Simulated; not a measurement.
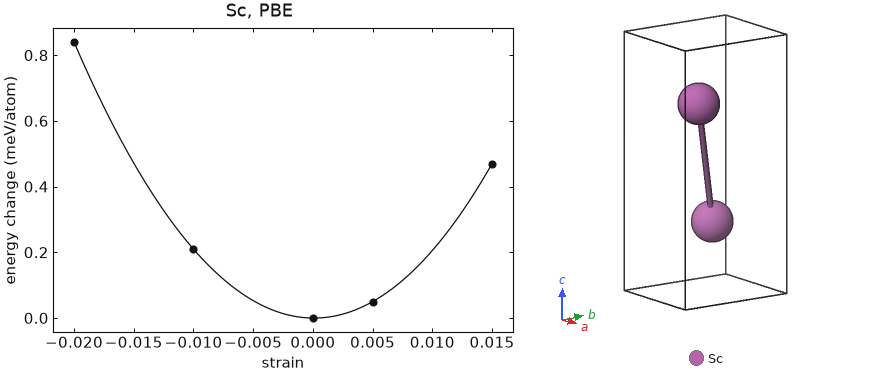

Calculation: homogeneous strain of a crystal along one Voigt pattern with engineering shear, fractional coordinates fixed, by plane-wave density functional theory with PAW datasets, free energies less that of the undisturbed cell; scalar-relativistic. Level: PBE, no spin polarisation.

```csv
setting,value
wave cutoff,420 eV
k mesh,18×18×10
occupations,Gaussian
smearing width,0.15 eV
k shift,"(0, 0, 0) (mesh steps)"
start,as given
strain pattern,"(0, 0, 0, 1, 0, 0) (xx yy zz yz xz xy with engineering shear)"
```

The given structure:
```
CELL_PARAMETERS angstrom
3.30880 0.00000 0.00000
-1.65440 2.86550 0.00000
0.00000 0.00000 5.26800
ATOMIC_POSITIONS crystal
Sc 0.33333 0.66667 0.25000
Sc 0.66667 0.33333 0.75000
```

Energy change against strain for Sc, space group P6_3/mmc (No. 194). The cell is drawn beside the plot.

The energy change is 0.84 meV/atom at strain −0.020 and 0.47 meV/atom at 0.015; the lowest computed point is at strain 0.000 (0.00 meV/atom).

Keep in mind: reference crystal is not relaxed.

Cost: 5 of the runs behind this (PBE single point; inputs of 2 atoms) took 10 to 33 s of wall time each (median 33 s), on one thread of Arm Neoverse V1 (where recorded). Some hosts were shared with other jobs. The program was a development build.
